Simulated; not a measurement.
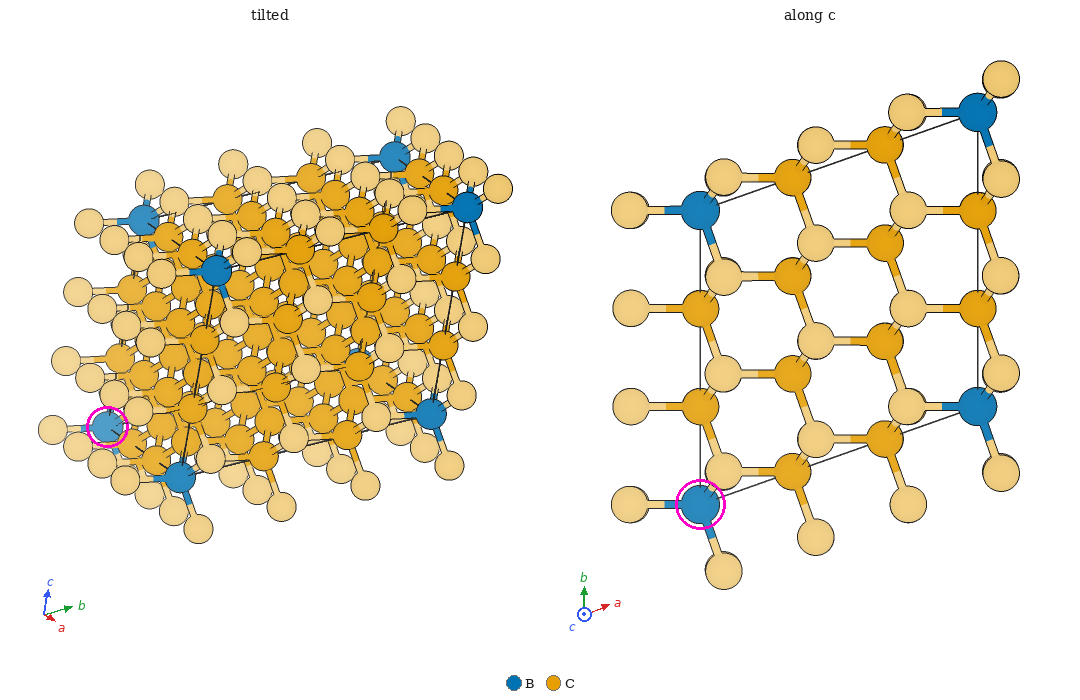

An orthographic ball-and-stick view of the structure, slightly off an axis and along the c axis. Atoms at the boundary of the simulation cell (the box) are drawn once for each face, edge or corner they touch. Outside the box, the atoms bonded to those within are drawn, in fainter colours.

Counted as bonded: B–C up to 1.86 Å, C–C up to 1.76 Å (cut-off distances).

The composition is BC₅₃.

**What extended units do the bonds make?**

The bonds build a three-dimensional framework.

**Describe the circled atom and its bonds.**

It is the only boron atom in the cell, bonded to four C in a tetrahedral arrangement.

**How highly coordinated are the atoms?**

As the bonds are drawn, the neighbour counts come to C 4.

Origin of the cell: a measured structure from the Crystallography Open Database, repeated into a supercell with a point defect put in. The atoms were relaxed in a fixed cell with DFT, PBE, plane-wave PAW, scalar-relativistic.

Timing: the run behind this (54 atoms in its input) took 68 s on one thread of Arm Neoverse V2, with a peak memory of 0.72 GiB. The host was shared, so the time is rough. The program was a development build.
